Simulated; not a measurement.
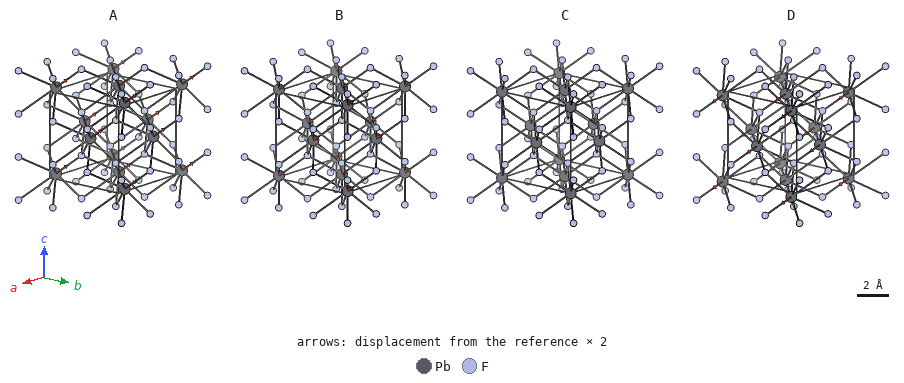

Frames of a one-coordinate scan of solid PbF₂ (Fm-3m). The picture is a ball-and-stick view of the conventional cell (4 times the calculation's cell), seen from a free direction. Red arrows: displacements from the reference. Lengths and directions refer to the drawn axes.

Computed with DFT r2SCAN, scalar-relativistic, plane waves, PAW. Set-up: plane-wave cutoff 500 eV; k-point mesh 8 × 8 × 8; occupations gaussian; smearing width 0.05 eV; no spin polarisation. Energies (free energies at the smearing named) are counted from the cell as listed in its source, which wasn't relaxed.

Q: Which coordinate changes from frame to frame?

A: The whole Pb sublattice is shifted rigidly, towards the nearest copy of atom 2 (F) at 2.572 Å, all else fixed. In the frames the displacement is −0.50 Å (A), −0.25 Å (B), 0.00 Å (C), 0.4375 Å (D). Their energies are 332 meV/cell, 46 meV/cell, 0 meV/cell, 215 meV/cell.

Run times: 6 of the runs behind this (r2SCAN single point; inputs of 3 atoms) took 4.9 to 18 s of wall time each (median 16 s), on one thread of Arm Neoverse V1 (where recorded). Some hosts were shared, so the times are rough. The program was a development build.
